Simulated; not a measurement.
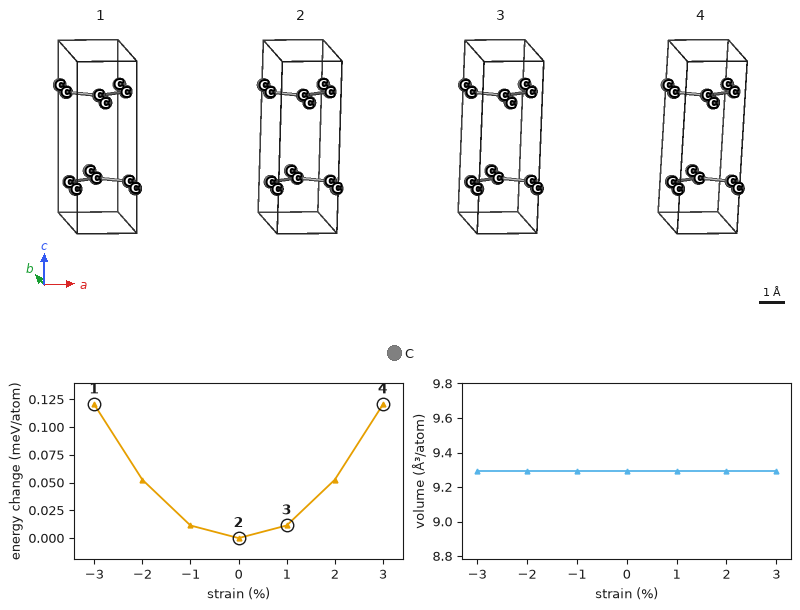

Members of a series of calculations on crystalline C (set up in Cmme), marked on the first curve. Style: ball-and-stick. Shown: the cell of the calculation, slightly off an axis.

All numbers below come from an electronic-structure code, DFT r2SCAN, scalar-relativistic, plane waves, PAW. Settings: plane-wave cutoff 500 eV; k-point mesh 14 × 8 × 6; occupations gaussian; smearing width 0.1 eV; no spin polarisation.

> Describe the series.

Shear of c along a, cell held, atoms relaxed. 1 (strain −3.0 %): energy change 0.1 meV/atom, volume 9.29 Å³ per atom. 2 (strain 0.0 %): energy change 0.0 meV/atom, volume 9.29 Å³ per atom. 3 (strain 1.0 %): energy change 0.0 meV/atom, volume 9.29 Å³ per atom. 4 (strain 3.0 %): energy change 0.1 meV/atom, volume 9.29 Å³ per atom. The rest compares 1 with 4. The drawn cell changes at constant volume: a unchanged at 2.456 Å, b unchanged at 4.253 Å, c unchanged at 7.119 Å, β 91.7° → 88.3°. 

Limits of the set-up: without a dispersion correction the spacing of layers or molecules that only dispersion holds together is unreliable.

Wall-clock times with 8 atoms in the input, where recorded: r2SCAN single point, 25 s; r2SCAN relaxation (6 runs), 77 s to 2.4 min each. They ran on one thread of Intel Xeon Platinum 8375C (Ice Lake). Each time covers all that its run computed. The hosts were shared, and the program was a development build.
